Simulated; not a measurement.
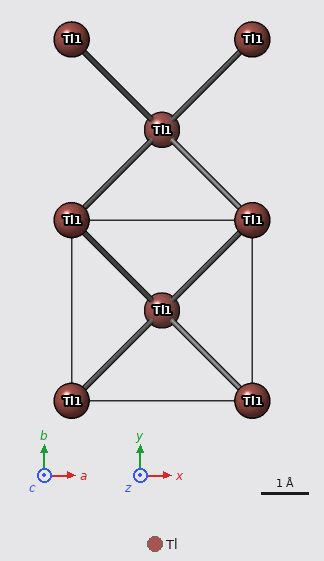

Crystalline Tl (Im-3m): the cell is strained along x alone, with the atoms kept at their fractional coordinates. x, y and z are the Cartesian axes of the input. The picture shows the reference cell. The picture is a ball-and-stick view of the conventional cell (2 times the calculation's cell), repeated 1 × 2 × 2 with one cell outlined, seen along the c axis. Lengths and directions refer to the drawn axes.

These are results of an electronic-structure code, DFT PBEsol, scalar-relativistic, plane waves, PAW, not measurements. Set-up: plane-wave cutoff 420 eV; k-point mesh 18 × 18 × 18; occupations gaussian; smearing width 0.15 eV; no spin polarisation. Energies (free energies at the smearing named) are counted from the cell as listed in its source, which wasn't relaxed.

```
CELL_PARAMETERS angstrom
-1.94100 1.94100 1.94100
1.94100 -1.94100 1.94100
1.94100 1.94100 -1.94100
ATOMIC_POSITIONS crystal
Tl 0.00000 0.00000 0.00000
```

Question: Give the energy at each point (the strain: −0.040, −0.030, −0.020, −0.010, 0.000, 0.010, 0.020, 0.030, 0.035, 0.040).

Answer:
```tsv
strain	E − E(ref) (meV/atom)
−0.040	−0.2
−0.030	−1.4
−0.020	−1.7
−0.010	−1.2
0.000	0.0
0.010	1.9
0.020	4.4
0.030	7.6
0.035	9.4
0.040	11.4
```

The lowest computed point lies at the strain −0.02 (−1.7 meV/atom). The unrelaxed reference is under a pressure of −0.8 GPa, which tilts the curve. The distortion takes the space group from Im-3m to I4/mmm. At the strain −0.04 the cell of the drawing goes a 3.882 → 3.727 Å.

Timing: 9 of the runs behind this (PBEsol single point) took 3.2 to 5.7 s of wall time each (median 5.6 s), on one thread of Arm Neoverse V2. Launch command: `dft run input.yaml --threads 1 --pin off --max-ram 2560MiB --backend cpu --events-out ev --progress --plain --runs-dir out`. The hosts were shared, and the program was a development build.
